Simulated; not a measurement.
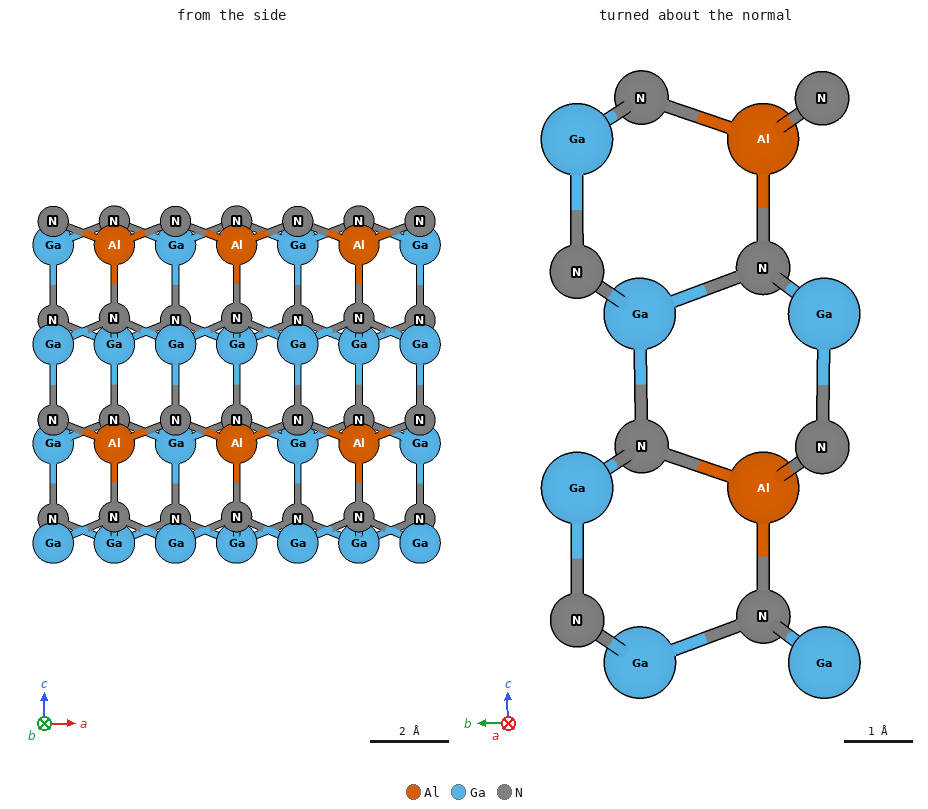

A ball-and-stick picture of a periodic slab, seen from the side and turned about the normal. The surface normal points up in side views; the vacuum is left out. 3×1 cells are drawn in the plane, with atoms at the edges repeated.

The cell holds 2 Al, 6 Ga, 8 N.

Give the termination of both faces.

The top face ends in N, the bottom face in Ga. The faces differ, so the slab can carry a dipole.

How thick is it?

About 8 Å from the lowest to the highest atom.

Name the atomic layers in order from the top face down.

Eight planes: N / AlGa / N / Ga / N / AlGa / N / Ga.

The model was built from a structure listed in the Materials Project. The crystal was then opened or pressed together across a cut. The program was used for an electronic-structure calculation on it.

At this level of theory the run's own cell isn't at rest (forces up to 2.1 eV/Å), so its distances can differ from those at equilibrium, the more so the softer the solid.

The PBEsol single point behind this (16 atoms in its input) took 1.7 min of wall time on 2 threads of Arm Neoverse V2, with a peak memory of 0.93 GiB. The host was shared with other jobs. The program was a development build.
